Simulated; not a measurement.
**What a change does: geometry relaxation on MoTe$_{2}$**

System: MoTe$_{2}$ (P6₃/mmc, 6 atoms in the cell).
Method of run 1: DFT, PBE, plane waves, PAW, Ueff = 5 eV on Mo d, no spin polarisation.

The structure comes from a database or a generator, so it may or may not be a known phase. Text and figures count atoms from 1; the logs count them from 0 in places.

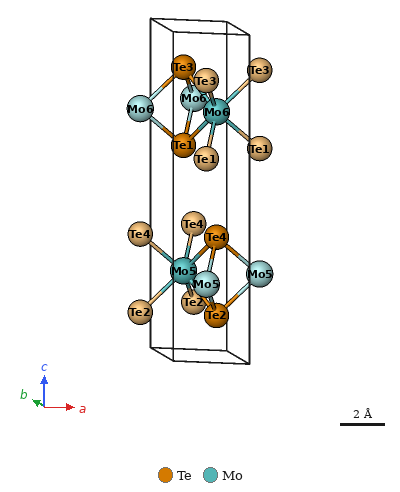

Figure 1. The input geometry (ball-and-stick view of the cell of the calculation, seen slightly off an axis; neighbours outside the cell are drawn fainter; atoms are numbered from 1 in the order of the input).

**The input, run 1**
```yaml
crystal:
  lattice:
    - [3.5569773737, 0.0, 0.0]
    - [-1.7784886868, 3.0804327663, 0.0]
    - [0.0, 0.0, 15.2117621431]
  atoms:
    - { symbol: Te, position: [0.3333333333, 0.6666666667, 0.6311544443] }
    - { symbol: Te, position: [0.6666666667, 0.3333333333, 0.1311544443] }
    - { symbol: Te, position: [0.3333333333, 0.6666666667, 0.8688455557] }
    - { symbol: Te, position: [0.6666666667, 0.3333333333, 0.3688455557] }
    - { symbol: Mo, position: [0.3333333333, 0.6666666667, 0.25] }
    - { symbol: Mo, position: [0.6666666667, 0.3333333333, 0.75] }
basis:
  ecutwfc: 420
kpoints:
  mp_grid: { grid: [12, 12, 2] }
hamiltonian:
  xc: pbe
  hubbard: { sites: [{ species: Mo, l: d, u_eff: 5.0 }], double_counting: fll }
scf:
  occupations: { method: tetrahedron }
output:
  forces: true
  eigenvalues: true
  stress: true
relax:
  adjacent_minimum: "off"
  f_tol: 0.001
  max_steps: 60
  cell: { stress_tol: 0.01 }
```

Command:
```bash
dft run input.yaml --threads 1 --pin off --max-ram 2560MiB --backend cpu --events-out ev --progress --plain --runs-dir out
```

Hardware: 1 thread of Arm Neoverse V1, 24 GiB of memory available, shared host.

**Output, shortened to warnings, some set-up lines, iterations and results (run 1)**
```
Warning: relax: with tetrahedron occupations the Hellmann–Feynman forces and the energy need not agree along the walk (scf.occupations.method in the input reference, under Limitations); prefer a smearing scheme for the relaxation and re-run the relaxed geometry with tetrahedron occupations for the final energies/DOS
Warning: output.forces, output.stress, relax.cell or npt_langevin: where a Kohn–Sham band that disperses or a degenerate level is filled in part under the method tetrahedron, the forces or the stress that this run publishes need not agree with its energy (scf.occupations.method in the input reference, under Limitations); prefer a smearing scheme for the forces or the stress
Basis set: ecut = 420 eV, 3201 PW (Γ), exchange–correlation on 48×48×216 points (8 copies of the dense FFT grid, shifted against one another)
Symmetry: 24 space group operations
k-points: 38 of 288
Initial density: superposition of atomic densities (chi_scale 0.1, normalization cell, long waves of neutral atoms under a Hubbard term (reshape's long-wave potential 0.02 eV rms, cloud 2.92 Å wide))
[...]
SCF iter   1: F=—  HF=-37822.543085 eV  |F-HF|=—  |Δ(HF+E_count)|=         —  Δρ=5.33e-2  dr2=6.99e0  ethr=3.10e-3  ⟨swp⟩=6.5  Hψ=7944  notcnv=0  defer=3
SCF iter   2: F=—  HF=-37821.390034 eV  |F-HF|=—  |Δ(HF+E_count)|=    1.15e0  Δρ=2.13e-2  dr2=3.04e0  ethr=3.10e-3  ⟨swp⟩=3.0  Hψ=3918  notcnv=0  defer=109
SCF iter   3: F=—  HF=-37821.201861 eV  |F-HF|=—  |Δ(HF+E_count)|=   1.88e-1  Δρ=1.27e-2  dr2=5.86e-1  ethr=3.10e-3  ⟨swp⟩=2.0  Hψ=2469  notcnv=0  defer=109
SCF iter   4: F=—  HF=-37821.119212 eV  |F-HF|=—  |Δ(HF+E_count)|=   8.26e-2  Δρ=2.02e-3  dr2=1.06e-2  ethr=6.37e-4  ⟨swp⟩=2.8  Hψ=3141  notcnv=0  defer=112
SCF iter   5: F=—  HF=-37821.122883 eV  |F-HF|=—  |Δ(HF+E_count)|=   3.67e-3  Δρ=1.05e-3  dr2=3.26e-3  ethr=1.16e-5  ⟨swp⟩=2.6  Hψ=3027  notcnv=0  defer=112
[... 87 lines ...]
SCF iter   5: F=—  HF=-37821.125089 eV  |F-HF|=—  |Δ(HF+E_count)|=  8.44e-10  Δρ=1.22e-7  dr2=1.62e-11  ethr=1.00e-12  ⟨swp⟩=2.0  Hψ=2470  notcnv=0
SCF iter   6: F=—  HF=-37821.125089 eV  |F-HF|=—  |Δ(HF+E_count)|=  7.28e-11  Δρ=6.04e-8  dr2=6.39e-12  ethr=1.00e-12  ⟨swp⟩=2.0  Hψ=2467  notcnv=0
SCF iter   7: F=-37821.125089 eV  HF=-37821.125089 eV  |F-HF|=7.28e-12  |Δ(HF+E_count)|=  7.28e-12  Δρ=2.19e-8  dr2=4.80e-13  ethr=1.00e-12  ⟨swp⟩=4.5  Hψ=8636  notcnv=0
SCF 8 converged in 7 iterations: F = -37821.125089 eV  dr2 = 4.80e-13
relax step   8: F+E_penalty+E_count = -37821.12508940 eV  Δ(F+E_penalty+E_count) = -3.303e-6 eV  max|allowed force component| = 2.474e-5 eV/Å  Δτ_max = 0.0000 Å  P = +0.000 …
basis re-selected at this cell: Δ(F+E_penalty+E_count) = -3.303e-6 eV, ΔP = +0.000 GPa vs the last step (what re-selecting the basis moved, of the pressure what is left beyond the Pulay correction that the steps carried, after the strain that the cell walked since its last selection, with what the …
SCF converged after 7 iterations
Stability not checked: this state was not tested for a lower state beside it, because cold or Methfessel-Paxton smearing, or corrected tetrahedra, fill the levels in a way that the test cannot read (fill_not_monotonic; see scf.lower_state_search)
Free energy (F): -37821.125089 eV
Harris-Foulkes:  -37821.125089 eV  (|F-HF|=7.28e-12)
Internal energy: -37821.125089 eV  (E = F + TS)
E sigma→0 (E₀):  -37821.125089 eV
Fermi energy:    10.499803 eV
--- Per-component energies (eV) ---
  E_band       = -1301.662265
  E_kinetic    = 1607.026291
  E_local      = -9182.126548  (includes V_loc(G=0)·N_el)
  E_nonlocal   = -952.283044
  E_hartree    = 4957.242309
  E_xc         = -864.351785
  E_vxc        = -874.969013  (∫ρ·V_xc dr)
  E_hubbard    = 12.323718  (on-site DFT+U / exact-exchange correction)
  E_vhub       = -2.988563  (the Hubbard potential's part of the band-sum identity)
  E_paw        = -25054.164692  (= ΣΔE_a)
  E_vpaw       = -1810.805279  (= ΣTr[D̂ρ^β])
  E_aug_tail   = -0.000654  (compensation charges beyond the density's cutoff)
  E_ewald      = -8344.790683
  E_smearing   = -0.000000  (= −TS)
  E_closure    = -0.000000  (closes the sum)
  Σ components = -37821.125089   (vs F -37821.125089, Δ=0.00e0)
--- Forces (eV/Å), atoms counted from 1 ---
  atom   1  Te    -0.00000000     0.00000000    -0.00002474
  atom   2  Te    -0.00000000    -0.00000000    -0.00002474
  atom   3  Te    -0.00000000     0.00000000     0.00002474
  atom   4  Te    -0.00000000    -0.00000000     0.00002474
  atom   5  Mo    -0.00000000     0.00000000     0.00000000
  atom   6  Mo     0.00000000    -0.00000000     0.00000000
  max |Σ_I F_I| component: 2.31e-18 eV/Å
--- Stress (GPa, compression-positive) ---
       -0.000016       0.000000       0.000000
        0.000000      -0.000016       0.000000
        0.000000       0.000000       0.000903
  P = ⅓ Tr σ = 0.0003 GPa (0.003 kbar)
Occupation matrices written to [file]
--- Relaxed structure (7 steps of the walk, 6 accepted, 1 SCFs on fresh bases) ---
[...]
```

The input of run 2 differs as follows (lines with − go, lines with + come):
```diff
-  hubbard: { sites: [{ species: Mo, l: d, u_eff: 5.0 }], double_counting: fll }
-  occupations: { method: tetrahedron }
+  occupations: { method: fixed }
```

Predict how the results change.

The total energies belong to different models, so their difference says nothing on which is more stable or more accurate. The gap on the mesh goes from 0.87 to 1.02 eV. The volume per atom goes from 27.79 to 28.02 Å³. The SCF takes 39 iterations over all geometry steps against 81. On the same kind of shared host run 2 took about 0.57 times as long. The two runs start from different initial densities, which also moves the count.

**Output, shortened to warnings, some set-up lines, iterations and results (run 2)**
```
Basis set: ecut = 420 eV, 3201 PW (Γ), exchange–correlation on 48×48×216 points (8 copies of the dense FFT grid, shifted against one another)
Symmetry: 24 space group operations
k-points: 38 of 288
Initial density: superposition of atomic densities (neutral atoms: chi_scale 0, normalization atom), corrected by the library's trained network
[...]
SCF iter   1: F=—  HF=-37833.472301 eV  |F-HF|=—  |Δ(HF+E_count)|=         —  Δρ=4.32e-3  dr2=1.78e-2  ethr=1.77e-3  ⟨swp⟩=5.0  Hψ=6667  notcnv=0  defer=263
SCF iter   2: F=—  HF=-37833.479560 eV  |F-HF|=—  |Δ(HF+E_count)|=   7.26e-3  Δρ=2.50e-3  dr2=5.12e-3  ethr=1.94e-5  ⟨swp⟩=2.1  Hψ=3219  notcnv=0  defer=303
SCF iter   3: F=—  HF=-37833.482455 eV  |F-HF|=—  |Δ(HF+E_count)|=   2.89e-3  Δρ=1.20e-3  dr2=2.80e-3  ethr=5.57e-6  ⟨swp⟩=2.0  Hψ=2643  notcnv=0  defer=302
SCF iter   4: F=—  HF=-37833.482988 eV  |F-HF|=—  |Δ(HF+E_count)|=   5.33e-4  Δρ=1.44e-4  dr2=5.17e-5  ethr=3.04e-6  ⟨swp⟩=2.0  Hψ=2624  notcnv=0  defer=302
SCF iter   5: F=—  HF=-37833.483012 eV  |F-HF|=—  |Δ(HF+E_count)|=   2.31e-5  Δρ=5.42e-5  dr2=1.10e-5  ethr=5.62e-8  ⟨swp⟩=2.0  Hψ=2671  notcnv=0  defer=229
[... 41 lines ...]
SCF iter   5: F=—  HF=-37833.483208 eV  |F-HF|=—  |Δ(HF+E_count)|=   1.10e-7  Δρ=3.06e-7  dr2=6.51e-10  ethr=1.20e-12  ⟨swp⟩=2.3  Hψ=2728  notcnv=0  defer=296
SCF iter   6: F=—  HF=-37833.483208 eV  |F-HF|=—  |Δ(HF+E_count)|=  2.04e-10  Δρ=8.19e-8  dr2=2.17e-11  ethr=1.00e-12  ⟨swp⟩=2.0  Hψ=2539  notcnv=0  defer=296
SCF iter   7: F=-37833.483208 eV  HF=-37833.483208 eV  |F-HF|=7.28e-12  |Δ(HF+E_count)|=  4.37e-11  Δρ=2.96e-8  dr2=1.20e-12  ethr=1.00e-12  ⟨swp⟩=13.2  Hψ=12420  notcnv=0
SCF 6 converged in 7 iterations: F = -37833.483208 eV  dr2 = 1.20e-12
relax step   6: F+E_penalty+E_count = -37833.48320813 eV  Δ(F+E_penalty+E_count) = -2.545e-4 eV  max|allowed force component| = 3.324e-4 eV/Å  Δτ_max = 0.0000 Å  P = -0.005 …
basis re-selected at this cell: Δ(F+E_penalty+E_count) = -2.545e-4 eV, ΔP = -0.001 GPa vs the last step (what re-selecting the basis moved, of the pressure what is left beyond the Pulay correction that the steps carried, after the strain that the cell walked since its last selection, with what the …
SCF converged after 7 iterations
Free energy (F): -37833.483208 eV
Harris-Foulkes:  -37833.483208 eV  (|F-HF|=7.28e-12)
Internal energy: -37833.483208 eV  (E = F + TS)
E sigma→0 (E₀):  -37833.483208 eV
Fermi energy:    10.482362 eV
--- Per-component energies (eV) ---
  E_band       = -1312.456737
  E_kinetic    = 1605.451423
  E_local      = -9274.717611  (includes V_loc(G=0)·N_el)
  E_nonlocal   = -952.870151
  E_hartree    = 4997.247930
  E_xc         = -864.031565
  E_vxc        = -874.519681  (∫ρ·V_xc dr)
  E_paw        = -25053.800765  (= ΣΔE_a)
  E_vpaw       = -1810.295928  (= ΣTr[D̂ρ^β])
  E_aug_tail   = -0.000662  (compensation charges beyond the density's cutoff)
  E_ewald      = -8290.761806
  E_smearing   = -0.000000  (= −TS)
  E_closure    = -0.000000  (closes the sum)
  Σ components = -37833.483208   (vs F -37833.483208, Δ=0.00e0)
--- Forces (eV/Å), atoms counted from 1 ---
  atom   1  Te     0.00000000     0.00000000     0.00033239
  atom   2  Te    -0.00000000    -0.00000000     0.00033239
  atom   3  Te     0.00000000     0.00000000    -0.00033239
  atom   4  Te    -0.00000000    -0.00000000    -0.00033239
  atom   5  Mo    -0.00000000     0.00000000     0.00000000
  atom   6  Mo     0.00000000    -0.00000000     0.00000000
  max |Σ_I F_I| component: 1.04e-17 eV/Å
--- Stress (GPa, compression-positive) ---
       -0.006705       0.000000       0.000000
       -0.000000      -0.006705       0.000000
        0.000000       0.000000      -0.002930
  P = ⅓ Tr σ = -0.0054 GPa (-0.054 kbar)
--- Relaxed structure (5 steps of the walk, 5 accepted, 1 SCFs on fresh bases) ---
  F+E_penalty+E_count = -37833.48320813 eV   max|allowed force component| = 3.324e-4 eV/Å   (the final SCF, on the basis selected at the relaxed cell)
  cell:  # Å, volume = 168.1022 Å³
    - [3.556782189704075, -2.8865925798571113e-11, 0.0]
    - [-1.7783910948270387, 3.080263732026204, 0.0]
    - [0.0, 0.0, 15.343638315288898]
  atoms:
    - { symbol: Te, position: [0.3333333333333333, 0.6666666666666665, 0.632160289715414] }
[...]
```

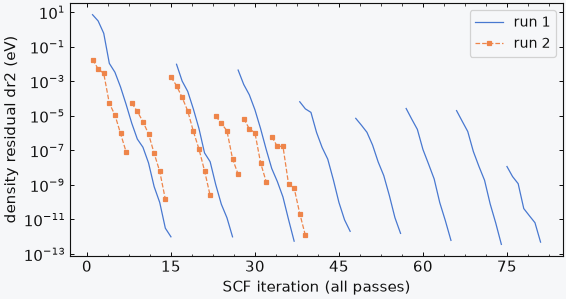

Figure 2. Convergence of the two runs: density residual dr2 against the SCF iteration. A break in a curve parts two SCF passes. Run 1 takes 81 iterations in all, and run 2 takes 39.

**The two runs side by side**

```csv
quantity,run 1,run 2
outcome,converged,converged
free energy per atom (eV),−6303.5208,−6305.5805
gap on the mesh (eV),0.87,1.02
pressure (GPa),0.00,−0.01
volume per atom (Å³),27.79,28.02
largest force (eV/Å),0.000,0.000
SCF iterations,81,39
irreducible k-points,38,38
wall time (shared host),3.4 min,1.9 min
```
